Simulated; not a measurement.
## Single-point calculation, with input and output: Cd$_{26}$Te$_{27}$P (part 2 of 2)

The same run, continued: Cd$_{26}$Te$_{27}$P (defect cell, 54 atoms in the cell); DFT PBE, scalar-relativistic, plane waves, PAW, spin-polarised; cutoff 420 eV, 3×3×1 k-mesh, Gaussian smearing of 0.05 eV, collinear spins. The structure derives from a Materials Project entry.

Log, continued
```
  atom  52  Te    -0.00340014     0.00251693     0.00837536
  atom  53  Te     0.00223393     0.00619023     0.00039043
  atom  54  Te     0.00624072    -0.00520542    -0.00207275
  max |Σ_I F_I| component: 1.20e-6 eV/Å
--- Band table (eV; the first three rows and the last of 10) ---
  k-point 0 ↑: bands = ["-94.2542", "-94.2515", "-94.2206", "-94.2203", "-94.1984", "-94.1972", "-94.1836", "-94.1834", "-94.1761", "-94.1720", ... 289 levels left out ..., "-0.1549", "-0.1529", "-0.1518", "-0.1473", "-0.1406", "-0.1406", "-0.1355", "-0.1301", "-0.1280", "-0.1249", "-0.1239", "-0.1218", "-0.1210", "-0.1198", "-0.1188", "-0.1176", "-0.1139", "-0.1132", "-0.1102", "-0.1097", "-0.1080", "-0.1065", "-0.1034", "-0.1030", "-0.1011", "-0.0975", "-0.0962", "-0.0951", "-0.0934",
      "-0.0916", "-0.0909", "-0.0891", "-0.0878", "-0.0858", "-0.0857", "-0.0826", "-0.0816", "-0.0803", "-0.0774", "-0.0752", "-0.0717", "-0.0680", "-0.0666", "-0.0656", "-0.0638", "-0.0622", "-0.0604", "-0.0590", "-0.0547", "-0.0520", "-0.0509", "-0.0499", "-0.0443", "-0.0437", "-0.0434", "-0.0411", "-0.0408", "-0.0383", "-0.0352", "-0.0333", "-0.0300", "-0.0281", "-0.0254", "-0.0216", "-0.0193", "-0.0094", "-0.0045", "-0.0041", "-0.0002",
      "0.0064", "0.0152", "0.0170", "0.0226", "0.0475", "0.0588", "0.0596", "0.0736", "0.0781", "0.0799", "0.1228", "0.1281", "0.2239", "0.2381", "0.2428", "0.2483", "0.2567", "0.2626", "0.2661", "0.2720", "0.2750", "0.2819", "0.2938", "0.3025", "0.3041", "0.3114", "0.3834", "0.4381", "0.4966", "3.5988", "3.6382", "3.6392", "3.6511", "3.6694", "3.7678", "3.8016", "3.8500", "3.8607", "4.0720", "4.1748",
      "4.2982", "4.3718", "4.3856", "4.4861", "4.4868", "4.5020", "4.5056", "4.5594", "4.6083", "4.6176", "4.6456", "4.6992", "4.7094", "4.7218", "4.7247", "4.7736", "5.1764", "5.5104", "5.6347", "5.6457", "5.8736", "5.8757", "5.8876", "5.9060", "5.9204", "5.9218", "5.9237", "5.9448", "5.9519", "5.9576", "5.9683", "5.9783", "6.2405", "6.3380", "6.4952", "6.5463", "6.6190", "6.6904", "6.7650", "6.7808",
      "6.7818", "6.8229", "6.8651", "6.9025", "6.9072", "6.9572", "6.9839", "7.0174", "7.0232", "7.0278", "7.0361", "7.0484", "7.0792", "7.1071", "7.1097", "7.1137", "7.1237", "7.3472", "7.4129", "7.4175", "7.4939", "7.5032", "7.5180", "7.5249", "7.5599", "7.5714", "7.5865", "7.5887", "7.7174", "8.0092", "8.3492", "8.3549", "9.1751", "9.2253", "9.5502", "9.7032", "9.8074", "9.8520", "9.8608", "10.0527",
      "10.1911", "10.2178", "10.4213", "10.4335", "10.4471", "10.5065", "10.5208", "10.5332", "10.5480", "10.5778", "10.5817"]
  k-point 1 ↑: bands = ["-94.2542", "-94.2515", "-94.2206", "-94.2203", "-94.1984", "-94.1972", "-94.1837", "-94.1834", "-94.1761", "-94.1720", ... 289 levels left out ..., "-0.1564", "-0.1528", "-0.1508", "-0.1490", "-0.1479", "-0.1451", "-0.1377", "-0.1356", "-0.1313", "-0.1283", "-0.1255", "-0.1250", "-0.1225", "-0.1224", "-0.1184", "-0.1173", "-0.1149", "-0.1132", "-0.1115", "-0.1109", "-0.1071", "-0.1060", "-0.1035", "-0.1024", "-0.1006", "-0.0974", "-0.0953", "-0.0947", "-0.0927",
      "-0.0913", "-0.0881", "-0.0866", "-0.0849", "-0.0836", "-0.0833", "-0.0807", "-0.0786", "-0.0760", "-0.0745", "-0.0710", "-0.0705", "-0.0678", "-0.0651", "-0.0649", "-0.0623", "-0.0615", "-0.0602", "-0.0583", "-0.0539", "-0.0535", "-0.0516", "-0.0495", "-0.0451", "-0.0443", "-0.0418", "-0.0391", "-0.0388", "-0.0380", "-0.0346", "-0.0331", "-0.0303", "-0.0283", "-0.0245", "-0.0189", "-0.0184", "-0.0097", "-0.0049", "-0.0023", "-0.0009",
      "0.0070", "0.0165", "0.0171", "0.0232", "0.0320", "0.0496", "0.0555", "0.1018", "0.1100", "0.1137", "0.1284", "0.1369", "0.1705", "0.1825", "0.1976", "0.2040", "0.2145", "0.2414", "0.2592", "0.2830", "0.3051", "0.3101", "0.3130", "0.3329", "0.3390", "0.3802", "0.3945", "0.4240", "0.4737", "3.4685", "3.5162", "3.6202", "3.6639", "3.7669", "3.8099", "3.8203", "3.8569", "3.8854", "3.9454", "4.0722",
      "4.0899", "4.1563", "4.2556", "4.3754", "4.4558", "4.5348", "4.5711", "4.6220", "4.6657", "4.7266", "4.7702", "4.8735", "4.8858", "4.9222", "4.9635", "5.2725", "5.2740", "5.3295", "5.5061", "5.6417", "5.6960", "5.8500", "5.8912", "5.9194", "5.9538", "5.9728", "6.0464", "6.1016", "6.1168", "6.1277", "6.1472", "6.3042", "6.3544", "6.3587", "6.4370", "6.4780", "6.4963", "6.5123", "6.5663", "6.5708",
      "6.6101", "6.6342", "6.6823", "6.7262", "6.7313", "6.7745", "6.7803", "6.8178", "6.9097", "6.9172", "6.9978", "7.0137", "7.0678", "7.1196", "7.1251", "7.1571", "7.1916", "7.2153", "7.2412", "7.2774", "7.3124", "7.3212", "7.3516", "7.4638", "7.5501", "7.6355", "7.7113", "7.8152", "7.9296", "8.0258", "8.4556", "8.9760", "9.2618", "9.4509", "9.6320", "9.7571", "9.8166", "9.8845", "9.9747", "10.0595",
      "10.2196", "10.2880", "10.4375", "10.4470", "10.5155", "10.5275", "10.5800", "10.5863", "10.6386", "10.6418", "10.7019"]
  k-point 2 ↑: bands = ["-94.2542", "-94.2515", "-94.2206", "-94.2203", "-94.1984", "-94.1972", "-94.1837", "-94.1834", "-94.1761", "-94.1720", ... 289 levels left out ..., "-0.1562", "-0.1549", "-0.1509", "-0.1476", "-0.1442", "-0.1385", "-0.1374", "-0.1349", "-0.1315", "-0.1303", "-0.1289", "-0.1262", "-0.1226", "-0.1205", "-0.1175", "-0.1166", "-0.1142", "-0.1118", "-0.1097", "-0.1086", "-0.1071", "-0.1052", "-0.1038", "-0.1016", "-0.0992", "-0.0978", "-0.0962", "-0.0952", "-0.0940",
      "-0.0914", "-0.0884", "-0.0855", "-0.0849", "-0.0838", "-0.0822", "-0.0807", "-0.0794", "-0.0770", "-0.0746", "-0.0733", "-0.0706", "-0.0687", "-0.0658", "-0.0642", "-0.0625", "-0.0614", "-0.0599", "-0.0589", "-0.0557", "-0.0530", "-0.0521", "-0.0485", "-0.0469", "-0.0460", "-0.0444", "-0.0407", "-0.0377", "-0.0349", "-0.0333", "-0.0317", "-0.0277", "-0.0254", "-0.0212", "-0.0202", "-0.0172", "-0.0121", "-0.0062", "-0.0052", "0.0010",
      "0.0051", "0.0159", "0.0169", "0.0226", "0.0254", "0.0533", "0.0657", "0.0959", "0.1038", "0.1229", "0.1261", "0.1421", "0.1749", "0.1823", "0.1884", "0.2097", "0.2236", "0.2437", "0.2652", "0.2822", "0.2939", "0.2975", "0.3100", "0.3191", "0.3433", "0.3721", "0.4144", "0.4215", "0.4831", "3.4476", "3.5621", "3.5975", "3.6776", "3.7142", "3.8106", "3.8292", "3.8700", "3.9014", "3.9651", "4.0273",
      "4.0942", "4.1775", "4.2366", "4.3984", "4.4511", "4.5076", "4.5497", "4.6647", "4.6974", "4.7158", "4.7623", "4.8529", "4.8776", "4.9186", "4.9516", "5.1763", "5.3657", "5.4556", "5.4900", "5.5843", "5.6285", "5.7767", "5.8869", "5.9071", "5.9600", "6.0205", "6.0396", "6.0933", "6.1374", "6.1713", "6.2124", "6.3136", "6.3478", "6.3928", "6.4431", "6.4965", "6.5045", "6.5310", "6.5542", "6.5687",
      "6.5924", "6.6359", "6.6738", "6.7335", "6.7524", "6.7801", "6.8222", "6.8652", "6.8820", "6.9143", "6.9495", "7.0142", "7.0839", "7.1283", "7.1331", "7.1727", "7.1865", "7.2099", "7.2312", "7.2548", "7.2968", "7.3141", "7.3449", "7.4353", "7.5216", "7.6318", "7.6957", "7.7741", "7.8854", "8.0173", "8.4087", "9.0670", "9.2992", "9.4336", "9.6355", "9.7298", "9.8130", "9.8689", "9.9851", "10.0713",
      "10.1793", "10.3144", "10.3969", "10.4580", "10.5106", "10.5279", "10.5565", "10.6002", "10.6379", "10.6596", "10.7131"]
  k-point 4 ↓: bands = ["-94.2538", "-94.2511", "-94.2205", "-94.2201", "-94.1971", "-94.1959", "-94.1834", "-94.1832", "-94.1760", "-94.1720", ... 289 levels left out ..., "-0.1552", "-0.1534", "-0.1495", "-0.1466", "-0.1428", "-0.1376", "-0.1367", "-0.1334", "-0.1309", "-0.1294", "-0.1280", "-0.1248", "-0.1222", "-0.1190", "-0.1169", "-0.1159", "-0.1129", "-0.1111", "-0.1091", "-0.1072", "-0.1054", "-0.1036", "-0.1028", "-0.1004", "-0.0986", "-0.0972", "-0.0957", "-0.0939", "-0.0920",
      "-0.0906", "-0.0878", "-0.0847", "-0.0839", "-0.0829", "-0.0815", "-0.0796", "-0.0785", "-0.0764", "-0.0736", "-0.0720", "-0.0702", "-0.0683", "-0.0652", "-0.0635", "-0.0620", "-0.0604", "-0.0588", "-0.0582", "-0.0549", "-0.0523", "-0.0517", "-0.0476", "-0.0462", "-0.0452", "-0.0435", "-0.0397", "-0.0368", "-0.0344", "-0.0328", "-0.0308", "-0.0272", "-0.0247", "-0.0197", "-0.0188", "-0.0160", "-0.0105", "-0.0046", "-0.0036", "0.0026",
      "0.0062", "0.0165", "0.0178", "0.0249", "0.0270", "0.0548", "0.0690", "0.0974", "0.1068", "0.1242", "0.1278", "0.1452", "0.1767", "0.1859", "0.1920", "0.2127", "0.2241", "0.2468", "0.2704", "0.2840", "0.2974", "0.3005", "0.3141", "0.3246", "0.3435", "0.3747", "0.4186", "0.4241", "0.5140", "3.4639", "3.5687", "3.6046", "3.6881", "3.7175", "3.8159", "3.8323", "3.8771", "3.9054", "3.9728", "4.0354",
      "4.1013", "4.1862", "4.2499", "4.4235", "4.4605", "4.5264", "4.5589", "4.6804", "4.7114", "4.7344", "4.7729", "4.8590", "4.8865", "4.9261", "4.9609", "5.1981", "5.3832", "5.4670", "5.5066", "5.6003", "5.6380", "5.8308", "5.8949", "5.9155", "5.9652", "6.0320", "6.0464", "6.0985", "6.1455", "6.1790", "6.2448", "6.3225", "6.3572", "6.4068", "6.4506", "6.5076", "6.5323", "6.5469", "6.5572", "6.5733",
      "6.6020", "6.6457", "6.6829", "6.7376", "6.7602", "6.7907", "6.8262", "6.8682", "6.8869", "6.9254", "6.9613", "7.0209", "7.0912", "7.1394", "7.1417", "7.1824", "7.1981", "7.2166", "7.2359", "7.2650", "7.3031", "7.3196", "7.3511", "7.4442", "7.5329", "7.6457", "7.7147", "7.8085", "7.9097", "8.0322", "8.7928", "9.0786", "9.3266", "9.4510", "9.6523", "9.7578", "9.8222", "9.8815", "10.0038", "10.0985",
      "10.1899", "10.3315", "10.4085", "10.4660", "10.5136", "10.5407", "10.5639", "10.6064", "10.6465", "10.6602", "10.7271"]
--- Löwdin populations: 54 sites ---
  site symbol       q [e]    m [muB]
     0      P      5.1036     0.4709
     1     Cd     18.9048     0.0009
     2     Cd     18.9088     0.0054
     3     Cd     18.9013     0.0004
     4     Cd     18.9052     0.0009
     5     Cd     18.9041     0.0003
     6     Cd     18.9010     0.0004
     7     Cd     18.9066    -0.0002
     8     Cd     18.9089     0.0055
     9     Cd     18.9211     0.0042
    10     Cd     18.9029     0.0000
    11     Cd     18.9021     0.0038
    12     Cd     18.9083     0.0124
    13     Cd     18.9017     0.0009
    14     Cd     18.9052    -0.0001
    15     Cd     18.9076     0.0007
    16     Cd     18.9144     0.0002
    17     Cd     18.9034     0.0001
    18     Cd     18.9086     0.0117
    19     Cd     18.9141     0.0000
    20     Cd     18.9028     0.0038
    21     Cd     18.9184     0.0040
    22     Cd     18.9016     0.0008
    23     Cd     18.9035     0.0001
    24     Cd     18.9072     0.0006
    25     Cd     18.9032     0.0000
    26     Cd     18.9054     0.0003
    27     Te     16.8687     0.0113
    28     Te     16.8766     0.0032
    29     Te     16.8693     0.0101
    30     Te     16.8982    -0.0004
    31     Te     16.8777     0.0036
    32     Te     16.8839     0.0014
    33     Te     16.8990    -0.0004
    34     Te     16.9011     0.0008
    35     Te     16.8688     0.0105
    36     Te     16.8594     0.0022
    37     Te     16.8869     0.0017
    38     Te     16.7225     0.0709
    39     Te     16.4891    -0.0010
    40     Te     16.8871     0.0005
    41     Te     16.8871     0.0013
    42     Te     16.8769     0.0037
    43     Te     16.8770     0.0069
    44     Te     16.8924     0.0003
    45     Te     16.4840    -0.0015
    46     Te     16.8778     0.0068
    47     Te     16.7233     0.0687
    48     Te     16.8590     0.0024
    49     Te     16.8868     0.0006
    50     Te     16.8927     0.0002
    51     Te     16.8762     0.0040
    52     Te     16.8854     0.0018
    53     Te     16.8886     0.0014
  spilling = 0.005882 (of n_electrons = 957.000000)
--- Band densities, each state counted as filled ---
  window                                       electrons  max residual (eV)  cut levels
  e_range: [-0.25, 0.25]             1.111111 + 0.111111             4.9e-6           0
  e_range: [-1.2, 0]               11.666667 + 11.111111             7.6e-6           0
  e_range: [0, 1.2]                  3.666667 + 4.666667             7.2e-6           0
```

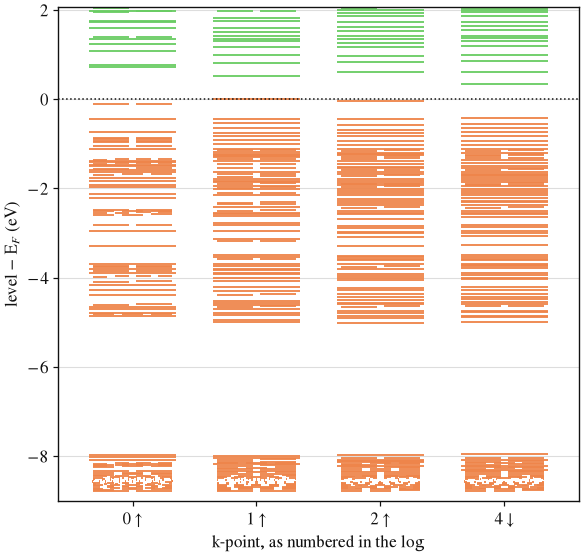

Figure 1. Kohn–Sham levels near the Fermi level (dotted) at the few k-points that the log prints; levels within 0.02 eV of each other stand side by side. The system is metallic on the full mesh.

The run behind this (54 atoms in its input, 3 SCF iterations) took 18 min (wall time) on 8 threads of Arm Neoverse V1, with a peak memory of 12 GiB. Command: `dft run input.yaml --threads 8 --pin off --max-ram 16384MiB --backend cpu --events-out ev --progress --plain --runs-dir out`. The host was shared, and the program was a development build.
